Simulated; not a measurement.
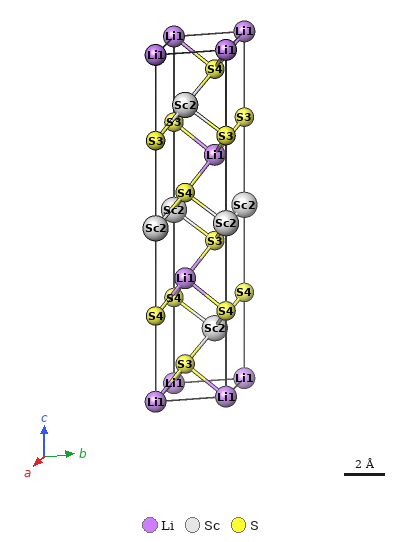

The structure (ball-and-stick view of the cell 3 times as large as that of the calculation, set on its symmetry axes, seen slightly off an axis; atoms are numbered from 1 in the order of the input).

## LiScS2: one change and its effect

System: LiScS2 (R-3m, 4 atoms in the cell).
Method of the first run: DFT r2SCAN, scalar-relativistic, plane waves, PAW, no spin polarisation.

The structure derives from a Materials Project entry. Text and figures count atoms from 1; the logs count them from 0 in places.

### The input, the first run
```yaml
crystal:
  lattice:
    - [1.8454424101, 1.0654666722, 6.0488858]
    - [-1.8454424101, 1.0654666722, 6.0488858]
    - [0.0, -2.1309333445, 6.0488858]
  atoms:
    - { symbol: Li, position: [0.0, 0.0, 0.0] }
    - { symbol: Sc, position: [0.5, 0.5, 0.5] }
    - { symbol: S, position: [0.75277692, 0.75277692, 0.75277692] }
    - { symbol: S, position: [0.24722308, 0.24722308, 0.24722308] }
basis:
  ecutwfc: 500
kpoints:
  mp_grid: { grid: [3, 3, 3] }
hamiltonian:
  xc: r2scan
scf:
  occupations: { method: gaussian, width: 0.02 }
output:
  forces: true
  stress: true
  eigenvalues: true
```

Hardware: 2 threads of an Arm (aarch64) CPU, shared host.

### Output, shortened to warnings, some set-up lines, iterations and results (the first run)
```
Basis set: ecut = 500 eV, 1787 PW (Γ), FFT grids on a1−a3, a2−a3, a3, exchange–correlation on 108×108×192 points (64 copies of the dense FFT grid, shifted against one another)
Symmetry: 12 space group operations
k-points: 6 of 27
Initial density: superposition of atomic densities (neutral atoms: chi_scale 0, normalization atom), corrected by the library's trained network
[...]
SCF iter   1: F=—  HF=-4165.308690 eV  |F-HF|=—  |Δ(HF+E_count)|=         —  Δρ=9.20e-3  dr2=9.16e-2  dr2_τ=2.27e-2  ethr=1.77e-3  ⟨swp⟩=5.8  Hψ=487  notcnv=0
SCF iter   2: F=—  HF=-4165.379330 eV  |F-HF|=—  |Δ(HF+E_count)|=   7.06e-2  Δρ=6.27e-3  dr2=7.73e-2  dr2_τ=3.84e-3  ethr=3.52e-4  ⟨swp⟩=3.0  Hψ=258  notcnv=0
SCF iter   3: F=—  HF=-4165.363966 eV  |F-HF|=—  |Δ(HF+E_count)|=   1.54e-2  Δρ=2.49e-3  dr2=3.60e-3  dr2_τ=1.09e-4  ethr=2.97e-4  ⟨swp⟩=2.5  Hψ=167  notcnv=0
SCF iter   4: F=—  HF=-4165.363985 eV  |F-HF|=—  |Δ(HF+E_count)|=   1.92e-5  Δρ=8.09e-4  dr2=2.46e-4  dr2_τ=2.36e-5  ethr=1.39e-5  ⟨swp⟩=2.0  Hψ=150  notcnv=0
SCF iter   5: F=—  HF=-4165.364060 eV  |F-HF|=—  |Δ(HF+E_count)|=   7.55e-5  Δρ=8.00e-5  dr2=2.61e-6  dr2_τ=3.32e-7  ethr=9.46e-7  ⟨swp⟩=2.3  Hψ=157  notcnv=0
SCF iter   6: F=—  HF=-4165.364064 eV  |F-HF|=—  |Δ(HF+E_count)|=   3.70e-6  Δρ=1.48e-5  dr2=5.87e-8  dr2_τ=1.86e-8  ethr=3.85e-10  ⟨swp⟩=3.2  Hψ=438  notcnv=0
SCF iter   7: F=-4165.364064 eV  HF=-4165.364064 eV  |F-HF|=3.22e-9  |Δ(HF+E_count)|=   8.92e-8  Δρ=2.42e-6  dr2=3.98e-9  dr2_τ=4.45e-10  ethr=2.26e-10  ⟨swp⟩=2.0  Hψ=343  …
SCF 1 converged in 7 iterations: F = -4165.364064 eV  dr2 = 3.98e-9
SCF converged after 7 iterations
Free energy (F): -4165.364064 eV
Harris-Foulkes:  -4165.364064 eV  (|F-HF|=3.22e-9)
Internal energy: -4165.364064 eV  (E = F + TS)
E sigma→0 (E₀):  -4165.364064 eV
Fermi energy:    7.173654 eV
--- Per-component energies (eV) ---
  E_band       = -280.999774
  E_kinetic    = 499.855227
  E_local      = -1347.474307  (includes V_loc(G=0)·N_el)
  E_nonlocal   = 101.494420
  E_hartree    = 471.261383
  E_xc         = -298.053326
  E_vxc        = -350.664728  (∫ρ·V_xc dr)
  E_paw        = -2203.823857  (= ΣΔE_a)
  E_vpaw       = -145.884246  (= ΣTr[D̂ρ^β])
  E_aug_tail   = -0.000089  (compensation charges beyond the density's cutoff)
  E_vtau       = 19.149690  (kinetic-family band-sum trace: ∫τ·v_τ [+ j·A + Jᵃ·Aᵃ] dr)
  E_ewald      = -1388.165489
  E_core_change = -0.458025  (= ΣΔE_core)
  E_smearing   = -0.000000  (= −TS)
  E_closure    = -0.000000  (closes the sum)
  Σ components = -4165.364064   (vs F -4165.364064, Δ=0.00e0)
--- Forces (eV/Å), atoms counted from 1 ---
  atom   1  Li    -0.00000000     0.00000000    -0.00000000
  atom   2  Sc     0.00000000     0.00000000    -0.00000000
  atom   3  S      0.00000000    -0.00000000     0.14929856
  atom   4  S      0.00000000     0.00000000    -0.14929856
  max |Σ_I F_I| component: 6.06e-32 eV/Å
--- Stress (GPa, compression-positive) ---
        0.850151       0.000000       0.000000
        0.000000       0.850151       0.000000
        0.000000       0.000000      -0.382360
  P = ⅓ Tr σ = 0.4393 GPa (4.393 kbar)
```

The input of the second run differs as follows (lines with − go, lines with + come):
```diff
-  mp_grid: { grid: [3, 3, 3] }
+  mp_grid: { grid: [12, 12, 12] }
```

What does this change do to the results?

The free energy of the second run is 26.1 meV per atom lower, which measures how much it depends on this numerical setting. The gap on the mesh goes from 2.08 to 1.86 eV. The pressure goes from 0.44 to −0.03 GPa. The largest force goes from 0.149 to 0.083 eV/Å. The number of SCF iterations is the same. The irreducible k-points go from 6 to 189.

### Output, shortened to warnings, some set-up lines, iterations and results (the second run)
```
Basis set: ecut = 500 eV, 1787 PW (Γ), FFT grids on a1−a3, a2−a3, a3, exchange–correlation on 108×108×192 points (64 copies of the dense FFT grid, shifted against one another)
Symmetry: 12 space group operations
k-points: 189 of 1728
Initial density: superposition of atomic densities (neutral atoms: chi_scale 0, normalization atom), corrected by the library's trained network
[...]
SCF iter   1: F=—  HF=-4165.414599 eV  |F-HF|=—  |Δ(HF+E_count)|=         —  Δρ=8.57e-3  dr2=7.71e-2  dr2_τ=2.07e-2  ethr=1.77e-3  ⟨swp⟩=6.1  Hψ=15905  notcnv=0
SCF iter   2: F=—  HF=-4165.482331 eV  |F-HF|=—  |Δ(HF+E_count)|=   6.77e-2  Δρ=5.78e-3  dr2=6.91e-2  dr2_τ=3.21e-3  ethr=2.96e-4  ⟨swp⟩=3.0  Hψ=8205  notcnv=0
SCF iter   3: F=—  HF=-4165.468633 eV  |F-HF|=—  |Δ(HF+E_count)|=   1.37e-2  Δρ=2.34e-3  dr2=3.03e-3  dr2_τ=1.00e-4  ethr=2.66e-4  ⟨swp⟩=2.6  Hψ=5207  notcnv=0
SCF iter   4: F=—  HF=-4165.468538 eV  |F-HF|=—  |Δ(HF+E_count)|=   9.52e-5  Δρ=7.15e-4  dr2=1.86e-4  dr2_τ=2.04e-5  ethr=1.17e-5  ⟨swp⟩=2.2  Hψ=4895  notcnv=0
SCF iter   5: F=—  HF=-4165.468593 eV  |F-HF|=—  |Δ(HF+E_count)|=   5.48e-5  Δρ=8.37e-5  dr2=2.94e-6  dr2_τ=3.75e-7  ethr=7.17e-7  ⟨swp⟩=2.6  Hψ=5206  notcnv=0
SCF iter   6: F=—  HF=-4165.468594 eV  |F-HF|=—  |Δ(HF+E_count)|=   1.52e-6  Δρ=1.91e-5  dr2=1.41e-7  dr2_τ=3.05e-8  ethr=1.13e-8  ⟨swp⟩=2.6  Hψ=5126  notcnv=0
SCF iter   7: F=-4165.468594 eV  HF=-4165.468594 eV  |F-HF|=1.37e-8  |Δ(HF+E_count)|=   1.41e-7  Δρ=5.18e-6  dr2=1.58e-8  dr2_τ=3.11e-9  ethr=3.85e-10  ⟨swp⟩=5.0  Hψ=14246  …
SCF 1 converged in 7 iterations: F = -4165.468594 eV  dr2 = 1.58e-8
SCF converged after 7 iterations
Free energy (F): -4165.468594 eV
Harris-Foulkes:  -4165.468594 eV  (|F-HF|=1.37e-8)
Internal energy: -4165.468594 eV  (E = F + TS)
E sigma→0 (E₀):  -4165.468594 eV
Fermi energy:    7.040006 eV
--- Per-component energies (eV) ---
  E_band       = -281.333199
  E_kinetic    = 499.326732
  E_local      = -1346.977111  (includes V_loc(G=0)·N_el)
  E_nonlocal   = 101.526686
  E_hartree    = 470.991359
  E_xc         = -297.908760
  E_vxc        = -350.472634  (∫ρ·V_xc dr)
  E_paw        = -2203.803897  (= ΣΔE_a)
  E_vpaw       = -145.867354  (= ΣTr[D̂ρ^β])
  E_aug_tail   = -0.000089  (compensation charges beyond the density's cutoff)
  E_vtau       = 19.144285  (kinetic-family band-sum trace: ∫τ·v_τ [+ j·A + Jᵃ·Aᵃ] dr)
  E_ewald      = -1388.165489
  E_core_change = -0.458025  (= ΣΔE_core)
  E_smearing   = -0.000000  (= −TS)
  E_closure    = 0.000000  (closes the sum)
  Σ components = -4165.468594   (vs F -4165.468594, Δ=0.00e0)
--- Forces (eV/Å), atoms counted from 1 ---
  atom   1  Li    -0.00000000    -0.00000000     0.00000000
  atom   2  Sc     0.00000000     0.00000000    -0.00000000
  atom   3  S      0.00000000    -0.00000000     0.08344687
  atom   4  S      0.00000000     0.00000000    -0.08344687
  max |Σ_I F_I| component: 2.98e-32 eV/Å
--- Stress (GPa, compression-positive) ---
       -0.093089       0.000000       0.000000
        0.000000      -0.093089      -0.000000
        0.000000      -0.000000       0.099918
  P = ⅓ Tr σ = -0.0288 GPa (-0.288 kbar)
```

### The two runs side by side

| quantity | the first run | the second run |
| --- | --- | --- |
| outcome | converged | converged |
| free energy per atom (eV) | −1041.3410 | −1041.3671 |
| gap on the mesh (eV) | 2.08 | 1.86 |
| pressure (GPa) | 0.44 | −0.03 |
| largest force (eV/Å) | 0.149 | 0.083 |
| SCF iterations | 7 | 7 |
| irreducible k-points | 6 | 189 |
| plane waves at Γ | 1787 | 1787 |
| wall time (shared host) | 1.6 s | 14 s |

For the first run: The k-point mesh is coarse for a cell of this size, so the results may not be converged.
